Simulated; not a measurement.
# B: what the fields show

The calculation's input:

```
crystal:
  lattice:
    - [2.4491963929, 1.4140441968, 4.1747204365]
    - [-2.4491963929, 1.4140441968, 4.1747204365]
    - [0.0, -2.8280883935, 4.1747204365]
  atoms:
    - { symbol: B, position: [0.00997004, 0.65428512, 0.00997004] }
    - { symbol: B, position: [0.00997004, 0.00997004, 0.65428512] }
    - { symbol: B, position: [0.65428512, 0.00997004, 0.00997004] }
    - { symbol: B, position: [0.34571488, 0.99002996, 0.99002996] }
    - { symbol: B, position: [0.99002996, 0.34571488, 0.99002996] }
    - { symbol: B, position: [0.99002996, 0.99002996, 0.34571488] }
    - { symbol: B, position: [0.22056557, 0.63163483, 0.22056557] }
    - { symbol: B, position: [0.22056557, 0.22056557, 0.63163483] }
    - { symbol: B, position: [0.63163483, 0.22056557, 0.22056557] }
    - { symbol: B, position: [0.36836517, 0.77943443, 0.77943443] }
    - { symbol: B, position: [0.77943443, 0.36836517, 0.77943443] }
    - { symbol: B, position: [0.77943443, 0.77943443, 0.36836517] }
kpoints:
  mp_grid: { grid: [6, 6, 6] }
hamiltonian:
  xc: pbe
scf:
  occupations: { method: fermi_dirac, width: 0.02 }
relax:
  f_tol: 0.005
  cell: {}
output:
  write_density: true
  write_potential: true
  elf: true
  volumetric_format: npy
```

Below, planes, directions and counts refer to the conventional cell (a = 4.90 Å, b = 4.90 Å, c = 12.55 Å, α = 90.00°, β = 90.00°, γ = 120.00°).

The fields are those of the relaxed geometry.

Space group R-3m; a cell that goes back to a database of computed crystals (as listed there, or changed since), not necessarily the ambient phase; started from the database structure prototype, which need not be the ambient phase.

Computed with an electronic-structure code, DFT, PBE, plane waves, PAW.

The density is the valence pseudo-density of a PAW calculation; it isn't the true density close to the nuclei.

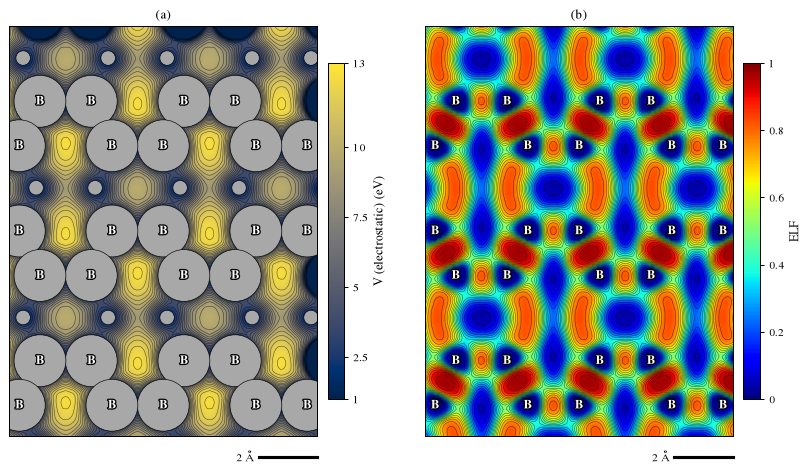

Figure 1. (a) electrostatic potential (local pseudopotential plus Hartree) felt by an electron; (b) electron localisation function on the (011̄) plane of the conventional cell. Grey discs cover the atomic cores in the potential map.

> What does the map show?

- Atoms in the plane: B.
- Atoms just off the plane (B, 0.8 Å away) can leave unmarked features too.
- B–B (1.67 Å): the ELF peaks at about 1 between the atoms.
- B–B (1.74 Å): the ELF peaks at about 0.80 between the atoms.
- Outside the cores the potential energy rises away from the atoms and is highest about 1.6 Å from the nearest atoms; its zero is arbitrary.

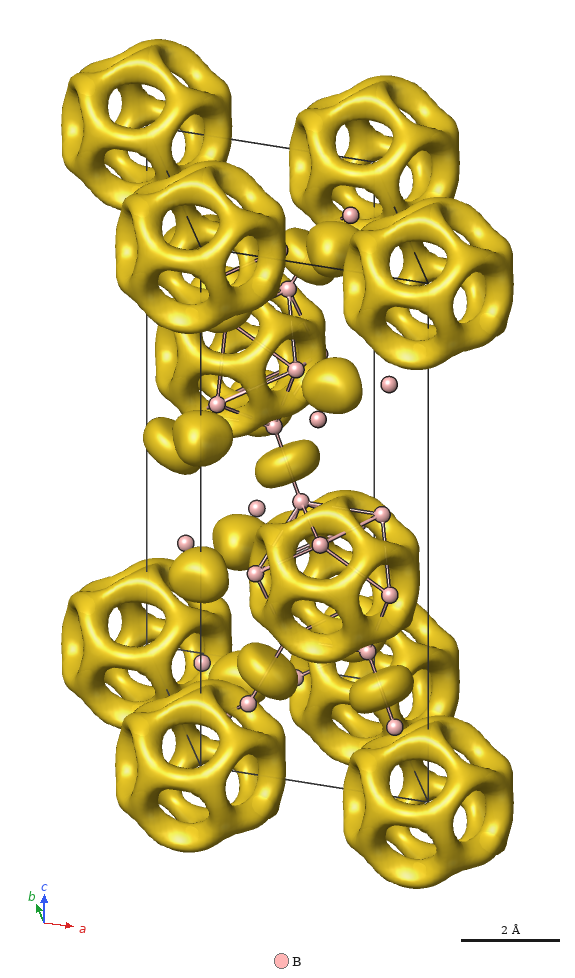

Figure 2. Isosurface of the electron localisation function at 0.75 (yellow), seen at an oblique angle. Core shells and regions of very low density are left out. Sticks mark near contacts.

> What do the ELF domains correspond to?

The surface consists of nine regions between bonded B–B atoms (shared pairs) and nine pockets between the atoms, centred on no nucleus (multi-centre or interstitial), counted in one cell of 36 atoms. Any copies at cell faces, edges or corners count once.

> Does the calculation give a band gap?

It is gapped, with a Kohn–Sham gap of 1.5 eV at the computed k-points, an upper bound to the gap of this method.

Timing: the PBE relaxation behind this (12 atoms in its input) needed 28 s of wall time on one NVIDIA H100 GPU, with 2 threads of AMD EPYC 7R13 (Zen 3). The host was shared, so the time is rough. The program was a development build.
